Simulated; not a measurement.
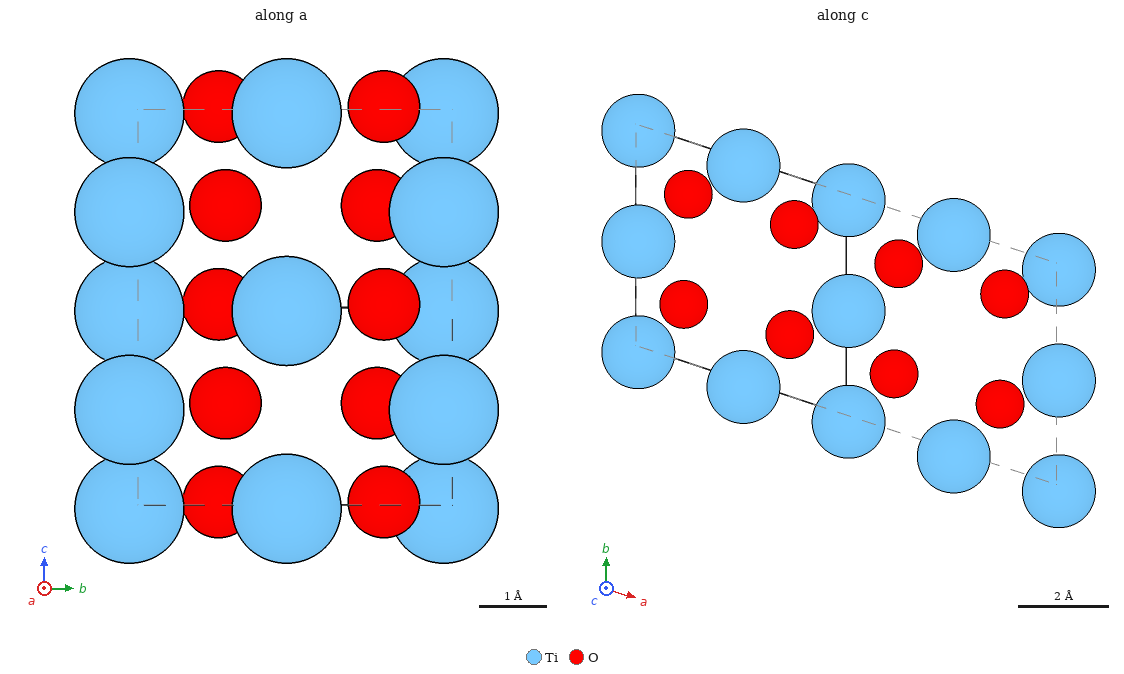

Structure drawing (spheres-only), viewed along the a axis and along the c axis. The simulation cell (solid box) is repeated to 2×1×2 cells.

Here is the input:
```yaml
crystal:
  lattice:
    - [2.912816229, -4.0303540212, 0.0]
    - [2.912816229, 4.0303540212, 0.0]
    - [0.0, 0.0, 2.9690273776]
  atoms:
    - { symbol: Ti, position: [0.0119817086, -0.0266596404, 0.4806358274] }
    - { symbol: Ti, position: [0.5119817086, -0.0266596404, -0.0193641726] }
    - { symbol: Ti, position: [0.0119817086, 0.4733403596, -0.0193641726] }
    - { symbol: O, position: [0.7537970297, 0.7827780414, 0.0145231295] }
    - { symbol: O, position: [0.2498902735, 0.7611181754, 0.5145231295] }
    - { symbol: O, position: [0.2282304075, 0.2572114192, 0.0145231295] }
    - { symbol: O, position: [0.7321371637, 0.2788712852, 0.5145231295] }
basis:
  ecutwfc: 420
kpoints:
  mp_grid: { grid: [8, 8, 12] }
hamiltonian:
  xc: pbesol
scf:
  occupations: { method: gaussian, width: 0.15 }
output:
  forces: true
  stress: true
  eigenvalues: true
```
Run as:
```sh
dft run input.yaml --threads 2 --pin off --max-ram 5120MiB --backend cpu --events-out ev --progress --plain --runs-dir out
```

Computed with DFT PBEsol, scalar-relativistic, plane waves, PAW. Settings: a cutoff energy of 420 eV, an 8×8×12 sampling of the Brillouin zone, Gaussian smearing of 0.15 eV, no spin polarisation.

### Is the electronic structure metallic or gapped?

No gap: in this calculation bands cross the Fermi level.

### State the hydrostatic pressure.

The computed pressure is 15.1 GPa (compressed: it would expand). The stress isn't hydrostatic: its largest component is 35.9 GPa in size.

Its origin is a structure listed in the Materials Project. The cell was then strained or its atoms displaced on purpose. It was run through an electronic-structure code as a DFT input.

At this level of theory the run's own cell isn't at rest (compressed, at 15 GPa and forces up to 5.3 eV/Å), so its distances can differ from those at equilibrium, the more so the softer the solid.

The PBEsol single point behind this (7 atoms in its input) took 23 s on 2 threads of Intel Xeon 6975P-C (Granite Rapids), with a peak memory of 0.94 GiB. The host was shared with other jobs. The program was a development build.
